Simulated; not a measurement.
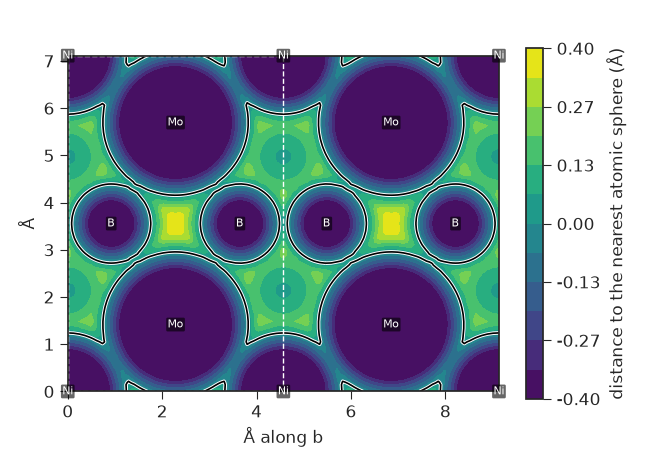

Map of the distance to the nearest atomic sphere in NiB$_{2}$Mo$_{2}$ (Immm, No. 71), computed on the section x = 0.000 (parallel to b and c; the dashed line is one cell). The black line marks the spheres' surfaces; positive values are empty space; unlabelled circles belong to atoms above or below the section.

Atoms are hard spheres with covalent radii (Cordero): Ni 1.24 Å, B 0.84 Å, Mo 1.54 Å.

Origin of the cell: a calculation's input that goes back to an entry of the Crystallography Open Database (an earlier step may have relaxed or displaced it).

Space group Immm (No. 71). a = 3.189 Å, b = 4.567 Å, c = 7.113 Å, α = 90.00°, β = 90.00°, γ = 90.00°
| atom | site | symmetry | x | y | z |
| --- | --- | --- | --- | --- | --- |
| Ni | 2a | mmm | 0.0000 | 0.0000 | 0.0000 |
| B | 4h | m2m | 0.5000 | 0.7016 | 0.0000 |
| Mo | 4j | mm2 | 0.0000 | 0.5000 | 0.8008 |

Where is the largest hole in this section, and how large is it?

At 0.000, 0.536, 0.468 (fractional), where the distance reaches 0.38 Å; it is enclosed by 2 Ni + 1 Mo + 1 B (then 1 B + 1 Mo). It is the largest hole of the crystal.

How much of the crystal lies outside the spheres?

About 17 % of the cell's volume, and 27 % of this section's area.

What can pass through?

The largest sphere that fits anywhere has a diameter of 0.76 Å; the largest that can travel through the crystal, about 0.4 Å.

Timing: the PBE single point behind this (5 atoms in its input) took 2.6 min (wall time) on one thread (processor not recorded). The program was a development build.
